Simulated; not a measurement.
**PbSe: density, localisation and related maps**

Input

```
crystal:
  lattice:
    - [2.15487659, -6.13394735, 0.0]
    - [2.15487659, 6.13394735, 0.0]
    - [0.0, 0.0, 4.45049357]
  atoms:
    - { symbol: Pb, position: [0.63176073, 0.36823927, 0.75] }
    - { symbol: Pb, position: [0.36823927, 0.63176073, 0.25] }
    - { symbol: Se, position: [0.86128996, 0.13871004, 0.75] }
    - { symbol: Se, position: [0.13871004, 0.86128996, 0.25] }
kpoints:
  mp_grid: { grid: [6, 6, 6] }
hamiltonian:
  xc: pbe
  dispersion: d3bj
scf:
  occupations: { method: fermi_dirac, width: 0.02 }
relax:
  f_tol: 0.005
  cell: {}
output:
  write_density: true
  write_potential: true
  elf: true
  volumetric_format: npy
```

Launched as:

```sh
dft run input.yaml --threads 2 --pin off --max-ram 2211MiB --backend cpu --events-out ev --progress --plain --runs-dir out
```

Below, planes, directions and counts refer to the conventional cell (a = 4.25 Å, b = 11.88 Å, c = 4.45 Å, α = 90.00°, β = 90.00°, γ = 90.00°).

The fields are those of the relaxed geometry.

Space group Cmcm; a cell that goes back to a database of computed crystals (as listed there, or changed since), not necessarily the ambient phase; started from the database structure prototype, which need not be the ambient phase.

The calculation used DFT, PBE-D3(BJ), plane waves, PAW.

Core electrons are frozen (PAW), and the valence fields are smoothed inside the atomic spheres.

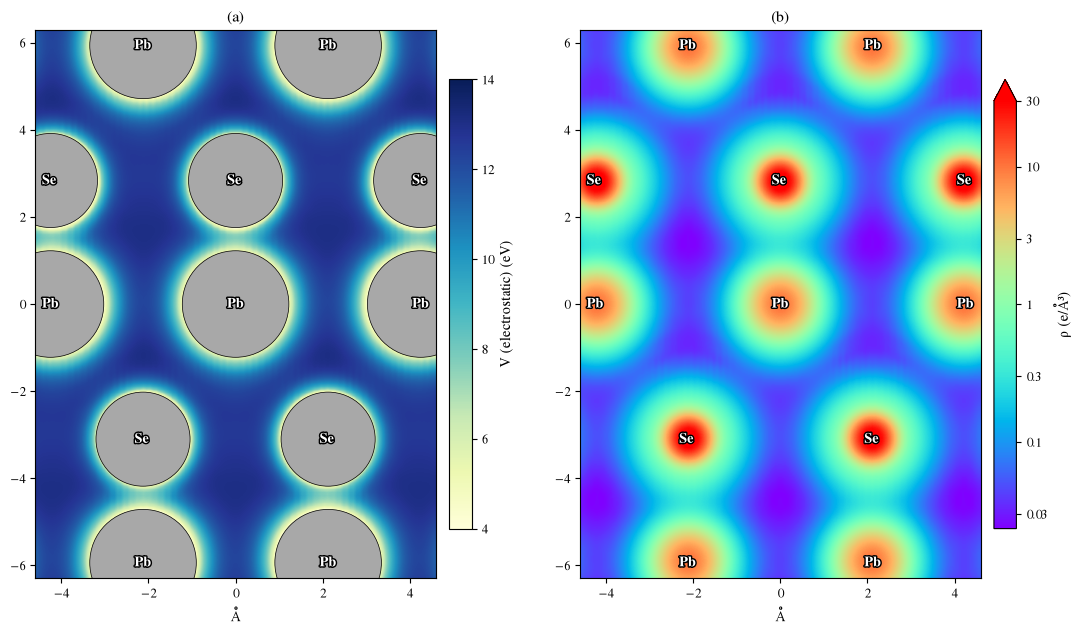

Figure 1. (a) electrostatic potential (local pseudopotential plus Hartree) felt by an electron; (b) valence pseudo-density on the (001) plane of the conventional cell. Grey discs cover the atomic cores in the potential map.

Describe what can be read from this map.

Answer.
- The section cuts through Pb and Se sites.
- Pb–Se (2.84 Å): ρ at the midpoint is about 0.33 e/Å³.
- Between the atoms the lowest density in this plane is 0.02 e/Å³.
- Outside the cores the potential energy rises away from the atoms and is highest about 1.9 Å from the nearest atoms; its zero is arbitrary.

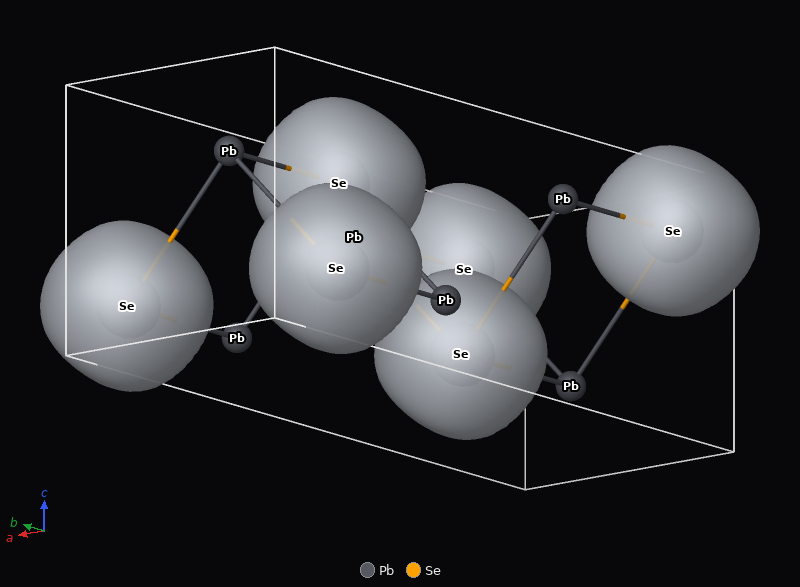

Figure 2. Isosurface of the electron localisation function at 0.6 (grey), seen at an oblique angle. Core shells and regions of very low density are left out. Sticks mark near contacts.

What do the ELF domains correspond to?

Answer. The ELF exceeds this value in four regions wrapped around Se (the valence shell of each), counted in one cell of 8 atoms. Regions shared between cells count once. Profiles from the grid: Pb–Se (2.84 Å): the ELF is about 0.40 at the midpoint and 0.25 at its lowest between the atoms. Pb–Se (3.08 Å): the ELF is about 0.30 at the midpoint.

Metal or insulator at this level of theory?

Answer. It is gapped, with a Kohn–Sham gap of 0.99 eV on the k-point mesh (the band edges may lie off the mesh, which would make the gap smaller).

Run time: the PBE-D3(BJ) relaxation behind this (4 atoms in its input) took 43 s of wall time on 2 threads of Arm Neoverse V1, with a peak memory of 0.52 GiB. The host was shared, so the time is rough. The program was a development build.
